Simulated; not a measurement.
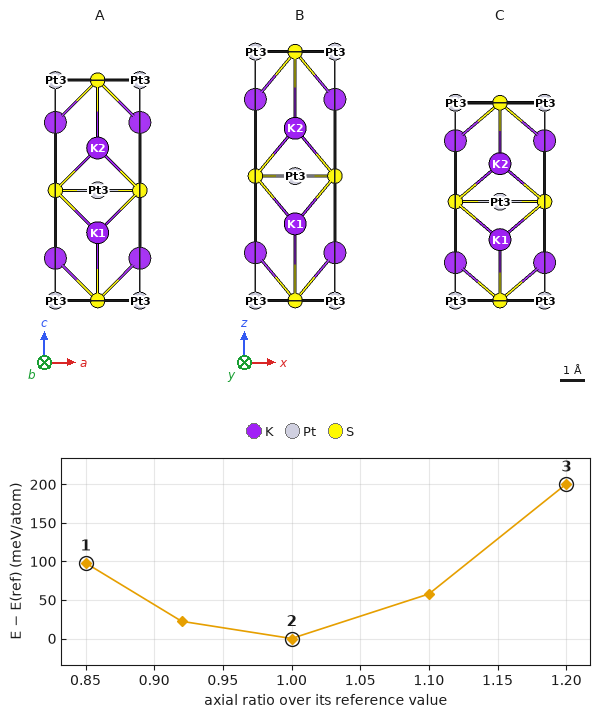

Energy scan for a crystal of K₂PtS₂ (Immm), in which the ratio of the cell's length along z to its lengths across, counted as 1 for the reference, is changed at fixed volume (a c/a path), with the atoms kept at their fractional coordinates. x, y and z are the Cartesian axes of the input. The frames are shuffled; the numbered points of the plot belong to them. A ball-and-stick model of the conventional cell (2 times the calculation's cell), repeated 1 × 1 × 1 with one cell outlined, seen along the b axis. Lengths and directions refer to the drawn axes.

The calculation used DFT PBE, scalar-relativistic, plane waves, PAW. Settings: plane-wave cutoff 420 eV; k-point mesh 10 × 10 × 10; occupations gaussian; smearing width 0.05 eV; no spin polarisation. Energies (free energies at the smearing named) are counted from the cell as listed in its source, which wasn't relaxed.

Which frame belongs to which numbered point?

Answer. Point 1 is frame C (the relative ratio 0.85, 98.1 meV/atom); 2 is frame A (the relative ratio 1.00, 0.0 meV/atom); 3 is frame B (the relative ratio 1.20, 200.5 meV/atom). Of the computed points the lowest is at the relative ratio 1.00, 0.0 meV/atom. The end points stand at 98.1 meV/atom (0.85) and 200.5 meV/atom (1.20). The unrelaxed reference is under a pressure of 2.4 GPa. The distortion keeps the space group Immm. At the relative ratio 1.20 the cell of the drawing goes a 3.590 → 3.378 Å, b 7.080 → 6.663 Å, c 9.370 → 10.581 Å.

Time and hardware: 5 of the runs behind this (PBE single point; inputs of 5 atoms) took 18 to 24 s of wall time each (median 18 s), on one thread (processor not recorded). The program was a development build.
